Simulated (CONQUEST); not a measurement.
## A series of single points on GaSb

System: GaSb (F-43m, 4 atoms in the cell).
Method: Kohn-Sham DFT of a periodic cell, PBEsol, PseudoDojo NC PBEsol, no spin polarisation (CONQUEST 1.3).

The 7 runs differ only in the geometry, by an even scaling of the cell at fixed fractional positions. The structure derives from an entry of the Crystallography Open Database.

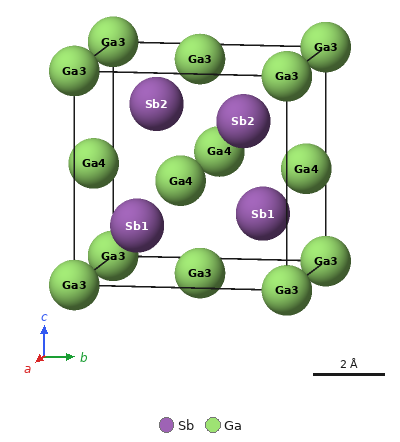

Figure 1. The structure of run 4 (spheres-only view of the cell 2 times as large as that of the calculation, set on its symmetry axes, seen slightly off an axis; atoms are numbered from 1 in the order of the input).

## Input of run 4
```
IO.Title GaSb
IO.Coordinates coords.dat
IO.FractionalAtomicCoords T
IO.Iprint 2
IO.Iprint_init 1
General.NumberOfSpecies 2
General.PseudopotentialType hamann
AtomMove.TypeOfRun static
AtomMove.FullStress T
Grid.PointsAlongX 48
Grid.PointsAlongY 48
Grid.PointsAlongZ 60
DM.SolutionMethod diagon
Diag.MPMesh T
Diag.GammaCentred T
Diag.MPMeshX 6
Diag.MPMeshY 6
Diag.MPMeshZ 5
Diag.kT 0.00183747
minE.SCTolerance 1e-6
SC.MaxIters 100
IO.AtomChargeOutput T
%block ChemicalSpeciesLabel
1 121.750 Sb
2 69.720 Ga
%endblock
```

Command:
```bash
OMP_NUM_THREADS=1 Conquest
```

Lattice vectors (Å) and fractional positions of run 4:
```
   4.326079    0.000000    0.000000
   0.000000    4.326079    0.000000
   0.000000    0.000000    6.118000
Sb  0.000000  0.500000  0.250000
Sb  0.500000  0.000000  0.750000
Ga  0.000000  0.000000  0.000000
Ga  0.500000  0.500000  0.500000
```

Run 6 has the same physical settings and fractional positions; its lattice vectors (Å) are:
```
   4.383008    0.000000    0.000000
   0.000000    4.383008    0.000000
   0.000000    0.000000    6.198509
```

## Results, with one run withheld

| run | volume per atom (Å³) | free energy per atom, from the lowest run given (meV) | pressure (GPa) | gap on the mesh (eV) |
| --- | --- | --- | --- | --- |
| 1 | 26.907 | 20.25 | 3.97 | 0.48 |
| 2 | 27.480 | 8.77 | 2.53 | 0.31 |
| 3 | 28.052 | 2.26 | 1.24 | 0.15 |
| 4 | 28.625 | 0.00 | 0.14 | 0.00 |
| 5 | 29.197 | 1.40 | −0.88 | 0.00 |
| 6 | 29.770 | ? | ? | ? |
| 7 | 30.342 | 14.26 | −2.74 | 0.00 |

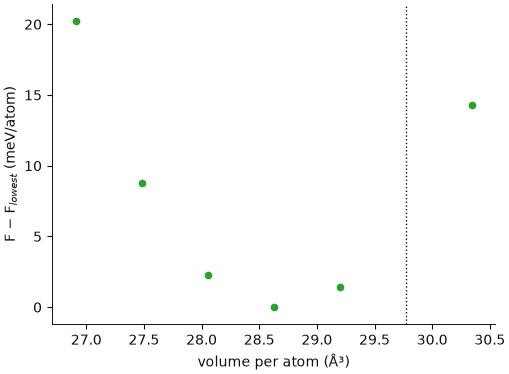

Figure 2. Free energy per atom of the runs given; the dotted line marks run 6.

Fit the runs given and predict run 6.

A cubic polynomial in V^(−2/3) (the Birch–Murnaghan form), fitted to the 6 runs given, misses them by at most 0.06 meV per atom. With x = V^(−2/3) − 0.10744 Å⁻², it reads F = 0.37992 + 1300.5 x + 9.4089e+05 x² + 3.894e+06 x³ (meV per atom). At run 6 it gives 6.35 meV per atom, and the run itself gives 6.06. The slope of the fit gives a pressure −dF/dV of −1.81 GPa there, and the run prints −1.79 GPa. The fit has its minimum at 28.673 Å³ per atom, where V d²F/dV² gives 52.8 GPa: the bulk modulus at this level, since symmetry fixes the shape and the positions. The gap on the mesh lies between 0.00 eV (run 4) and 0.48 eV (run 1); run 6 has 0.00 eV. These are gaps of this functional on this mesh, which can miss the band edges; they aren't the measured gap.

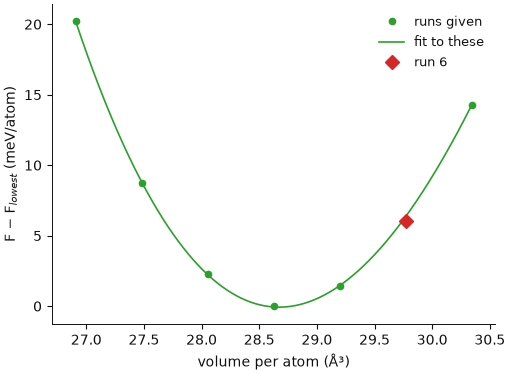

Figure 3. The fit and the withheld run.

## Some lines of the output (run 6)
```
[...]
          DFT Total Energy                 :      -334.238907053612138 Ha
          Free Energy (E-TS)               :      -334.246242727002311 Ha
          DFT Total Energy                 :      -334.244805209903973 Ha
          Free Energy (E-TS)               :      -334.245199450413622 Ha
          DFT Total Energy                 :      -334.245105500432146 Ha
          Free Energy (E-TS)               :      -334.245167950283815 Ha
          DFT Total Energy                 :      -334.245116909616058 Ha
          Free Energy (E-TS)               :      -334.245166810788362 Ha
          DFT Total Energy                 :      -334.245117820008545 Ha
          Free Energy (E-TS)               :      -334.245166460733458 Ha
          DFT Total Energy                 :      -334.245117566587055 Ha
      | Free Energy as E-TS      =      -334.245166460733458 Ha
      |* DFT total energy        =      -334.245117566587055 Ha
    force: Average pressure:     -1.78732400 GPa
```

Notes: With a small basis of atomic orbitals these values can differ much from converged plane-wave results.

Cost: 7 timed runs behind this (PBEsol equation of state) needed 66 to 76 s of wall time each (median 74 s), on one thread of AMD EPYC 7R43 (Zen 3). The hosts were shared with other jobs, which can slow a run.
